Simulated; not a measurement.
Input of the run:

```
crystal:
  lattice:
    - [2.9361543272, 0.0, 0.0]
    - [-1.4680771636, 3.8453577038, 0.0]
    - [0.0, 0.0, 25.0403695336]
  atoms:
    - { symbol: Ta, position: [0.4321940917, 0.8643881833, 0.3394518595] }
    - { symbol: "N", position: [0.71863291, 0.4372658199, 0.3521479256] }
    - { symbol: Ta, position: [0.1508270016, 0.3016540032, 0.4156282559] }
    - { symbol: "N", position: [0.43726582, 0.8745316399, 0.4283243219] }
    - { symbol: Ta, position: [0.8708234488, 0.7419571256, 0.4924420005] }
    - { symbol: "N", position: [0.1562984097, 0.3132134941, 0.5047638255] }
    - { symbol: Ta, position: [0.5805956449, 0.1605545684, 0.5671656694] }
    - { symbol: "N", position: [0.8929302226, 0.7857084268, 0.5776552572] }
    - { symbol: "N", position: [0.8929302226, 0.7857084268, 0.6343636854] }
basis:
  ecutwfc: 500
kpoints:
  mp_grid: { grid: [10, 8, 1] }
hamiltonian:
  xc: r2scan
scf:
  occupations: { method: gaussian, width: 0.1 }
output:
  forces: true
  eigenvalues: true
  write_density: true
  write_potential: true
  elf: true
  volumetric_format: npy
relax:
  adjacent_minimum: "off"
  f_tol: 0.03
  max_steps: 70
  constraints: [{ sites: [0, 1, 2, 3] }]
efield:
  axis: 3
  dipole_correction: true
  ramp_width: 0.04
```

Run as:
```bash
dft run input.yaml --threads 2 --pin off --max-ram 5120MiB --backend cpu --events-out ev --progress --plain --runs-dir out
```

What does the potential across the slab give for the work function?

The work function is 6.19 eV at the right face and 4.18 eV at the left. The vacuum level is 2.01 eV higher at the right than at the left, so the slab carries a dipole along its normal; the ramp in the vacuum, at or near the edge of the plot, is the dipole correction that keeps each side flat. Atoms held fixed in the relaxation can make the faces differ, or add to their difference. The outermost atoms are 7.0 Å apart, which leaves 18.0 Å of vacuum in a cell 25.0 Å high.

The electron count is odd and the run has no spin polarisation, so a magnetic state may lie lower. Spin-orbit coupling is left out, which matters for Ta.

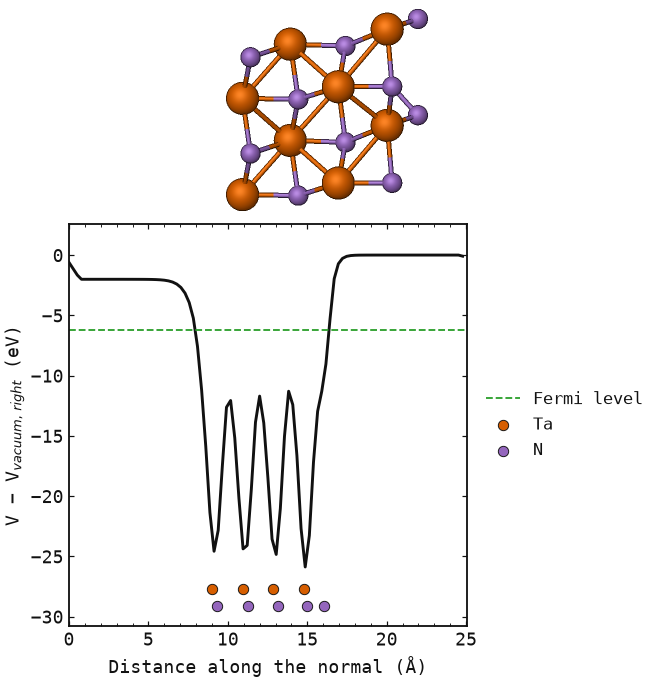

Plane-averaged electrostatic potential energy of an electron across the slab; circles at the bottom mark the heights of the atoms (positions after relaxation). The structure is drawn too.

Time and hardware: the r2SCAN relaxation behind this (9 atoms in its input) took 15 min of wall time on 2 threads of Arm Neoverse V1, with a peak memory of 1.5 GiB. The host was shared, so the time is rough. The program was a development build.
